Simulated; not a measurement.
Take the following structure.

```
CELL_PARAMETERS angstrom
3.13346 0.00000 0.00000
-1.56673 2.71365 0.00000
0.00000 0.00000 26.16469
ATOMIC_POSITIONS crystal
S 0.00000 0.00000 0.32441
Mo 0.66667 0.33333 0.38567
S 0.33333 0.66667 0.44693
S 0.66667 0.33333 0.55275
Mo 0.33333 0.66667 0.61414
S 0.00000 0.00000 0.67559
```

Work out the structure from the coordinates.

Chemical formula MoS₂. With Z = 2, the cell contains 2 Mo, 4 S. Around each S lie three Mo in a trigonal pyramidal arrangement at 2.42 Å. Mo is coordinated by six S in a distorted octahedral arrangement at 2.42 Å. Some metal-metal contacts may not be counted. The contacts within bonding distance build MoS2 layers parallel to (001).

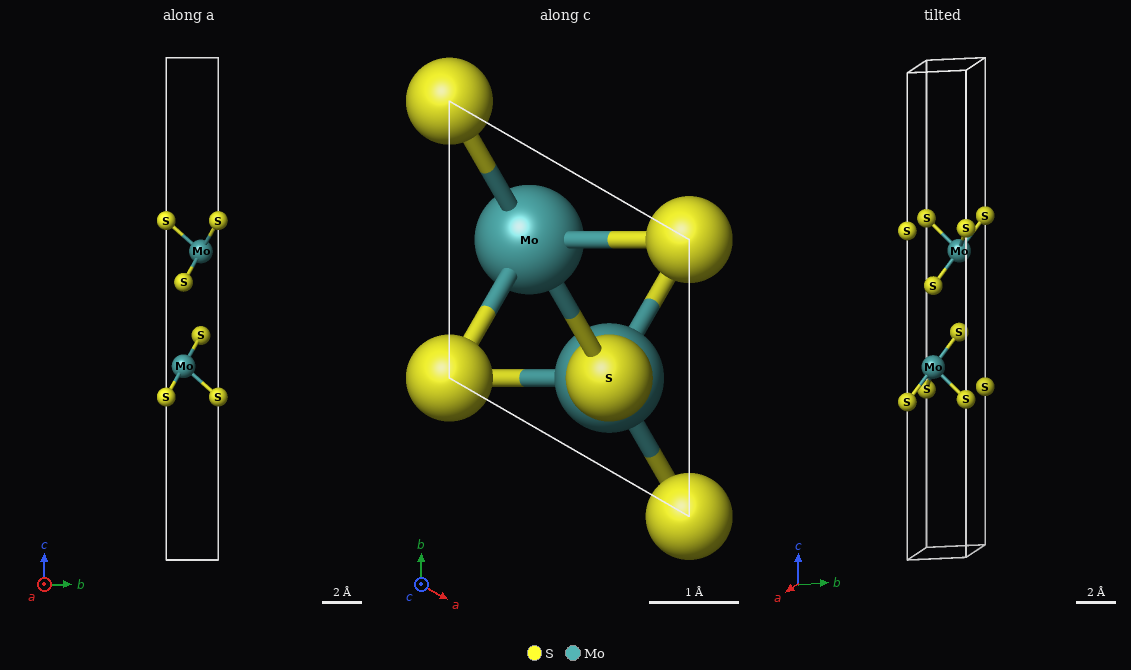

We look at a ball-and-stick model of the crystal along the a axis, along the c axis and slightly off an axis. The simulation cell is outlined; an atom on or near a face, edge or corner is repeated at each equivalent position.

The structure was taken from a structure based on an entry of the Crystallography Open Database, from which, or from its relaxed cell, a slab was cut. The atoms were relaxed in a fixed cell with the program, DFT PBE+D3(BJ), scalar-relativistic, plane waves, PAW, but for three held in place.

Run time: a run of the PBE+D3(BJ) relaxation behind this (6 atoms in its input) needed 7.2 s of wall time on 2 threads of Arm Neoverse V2, with a peak memory of 0.45 GiB. The command was `dft run input.yaml --threads 2 --pin off --max-ram 5120MiB --backend cpu --events-out ev --progress --plain --runs-dir out`. The host was shared with other jobs. The program was a development build.
